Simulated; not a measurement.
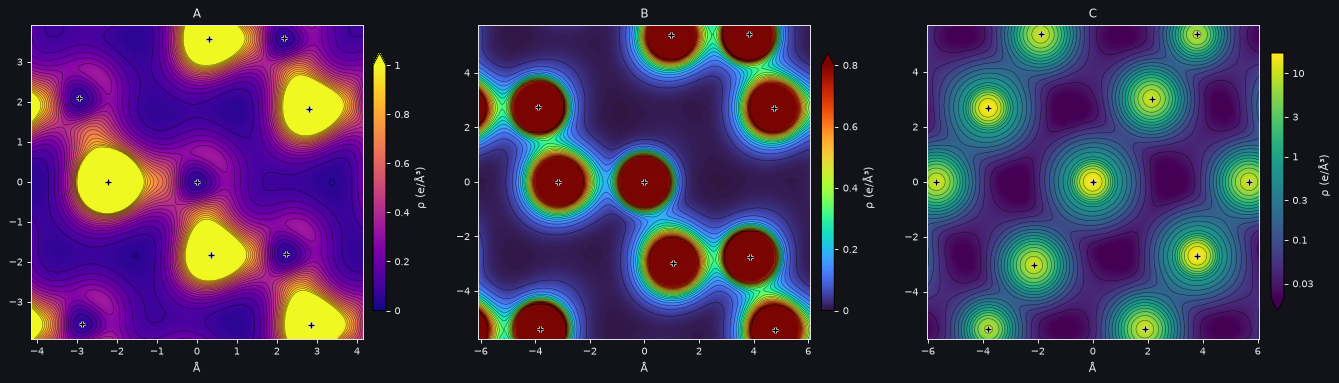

The valence electron density of 3 systems, each on a plane through atoms (crosses mark nuclei in the plane).

Computed with an electronic-structure code, DFT PBE, scalar-relativistic, plane waves, PAW.

System 1: Si16AsC15 (cell with a defect), the (100) plane of the calculation cell. Spin-polarised.

```xyz
32
Lattice="-4.3797 -4.3797 4.3797 4.3797 -4.3797 -4.3797 4.3797 4.3797 4.3797" Properties=species:S:1:pos:R:3 pbc="T T T"
Si    3.4686   -3.4686   -1.2787
Si    5.4762   -1.1154   -1.0745
Si    0.9112   -3.4686    1.2787
Si    3.4686   -0.9112    1.2787
Si    1.1154   -3.2643    5.4731
Si    3.2643   -3.2643    3.2863
Si    1.1154   -5.4762   -1.0745
Si   -3.2643   -3.2833    5.4542
Si   -1.1154   -3.2833    3.3052
Si    1.1154   -1.1154    3.2863
Si    3.2833    1.1154    3.3052
Si    0.9112   -0.9112    7.4807
Si    3.2643   -1.1154    5.4731
Si    3.2643   -5.4762    1.0745
Si    5.4762   -3.2643    1.0745
Si    3.2833    3.2643    5.4542
As    2.1899   -2.1899    0.0000
C     0.0407   -4.3390    4.3765
C    -0.0407   -2.1867    2.2306
C     2.1867    0.0407    2.2306
C    -0.0407   -2.1931    6.5289
C     2.1899   -2.1899    4.3797
C     4.3390   -0.0407    4.3765
C     0.0407   -6.5664    2.1492
C    -2.1899   -2.1899    4.3797
C     0.0407   -0.0407    4.3829
C     2.1899    2.1899    4.3797
C     4.3390   -4.3390    4.3829
C     2.1931    0.0407    6.5289
C     2.1931   -4.4204    2.2306
C     4.4204   -2.1931    2.2306
C     6.5664   -0.0407    2.1492
```

System 2: Te15Pb16O (cell with a defect), the (010) plane of the calculation cell. 

```yaml
crystal:
  lattice:
    - [6.56956, 6.56956, -6.56956]
    - [-6.56956, -6.56956, -6.56956]
    - [-6.56956, 6.56956, 6.56956]
  atoms:
    - { symbol: O, position: [0.25000, 0.50000, 0.25000] }
    - { symbol: Te, position: [0.49909, 0.25091, 0.25000] }
    - { symbol: Te, position: [0.75000, 0.00000, 0.25000] }
    - { symbol: Te, position: [0.75000, 0.50000, 0.75000] }
    - { symbol: Te, position: [0.00091, 0.50000, 0.49909] }
    - { symbol: Te, position: [0.25000, 0.25091, 0.49909] }
    - { symbol: Te, position: [0.49909, 0.99818, 0.49909] }
    - { symbol: Te, position: [0.74818, 0.74909, 0.49909] }
    - { symbol: Te, position: [0.00091, 0.74909, 0.25000] }
    - { symbol: Te, position: [0.49909, 0.50000, 0.00091] }
    - { symbol: Te, position: [0.75182, 0.25091, 0.00091] }
    - { symbol: Te, position: [0.00091, 0.25091, 0.75182] }
    - { symbol: Te, position: [0.25000, 0.00000, 0.75000] }
    - { symbol: Te, position: [0.49909, 0.74909, 0.74818] }
    - { symbol: Te, position: [0.00091, 0.00182, 0.00091] }
    - { symbol: Te, position: [0.25000, 0.74909, 0.00091] }
    - { symbol: Pb, position: [0.25000, 0.28239, 0.03239] }
    - { symbol: Pb, position: [0.50000, 0.00000, 0.00000] }
    - { symbol: Pb, position: [0.75000, 0.75000, 0.00000] }
    - { symbol: Pb, position: [0.75000, 0.25000, 0.50000] }
    - { symbol: Pb, position: [0.03239, 0.28239, 0.25000] }
    - { symbol: Pb, position: [0.25000, 0.00000, 0.25000] }
    - { symbol: Pb, position: [0.46761, 0.71761, 0.25000] }
    - { symbol: Pb, position: [0.75000, 0.50000, 0.25000] }
    - { symbol: Pb, position: [0.03239, 0.50000, 0.03239] }
    - { symbol: Pb, position: [0.50000, 0.25000, 0.75000] }
    - { symbol: Pb, position: [0.75000, 0.00000, 0.75000] }
    - { symbol: Pb, position: [0.00000, 0.00000, 0.50000] }
    - { symbol: Pb, position: [0.25000, 0.71761, 0.46761] }
    - { symbol: Pb, position: [0.46761, 0.50000, 0.46761] }
    - { symbol: Pb, position: [0.00000, 0.75000, 0.75000] }
    - { symbol: Pb, position: [0.25000, 0.50000, 0.75000] }
```

System 3: SrCd15Te16 (cell with a defect), the (010) plane of the calculation cell. 

Q: Which map belongs to which system?

A: Panel A is system 1, Si16AsC15: the plane holds Si, As and C. Si–C (1.86 Å): ρ is about 0.92 e/Å³ halfway. Panel B is system 3, SrCd15Te16: the plane holds Sr, Cd and Te. Cd–Te (2.84 Å): ρ is about 0.33 e/Å³ halfway. Panel C is system 2, Te15Pb16O: the plane holds O, Te and Pb. Pb–O (2.86 Å): ρ is about 0.17 e/Å³ halfway.

Time and hardware: 3 timed runs behind this (PBE relaxation; inputs of 32 atoms) took 21 to 81 s of wall time each, on 8 threads of Arm Neoverse V1 or Arm Neoverse V2. Launch command: `dft run input.yaml --threads 8 --pin off --max-ram 16384MiB --backend cpu --events-out ev --progress --plain --runs-dir out`. The hosts were shared, and the program was a development build.
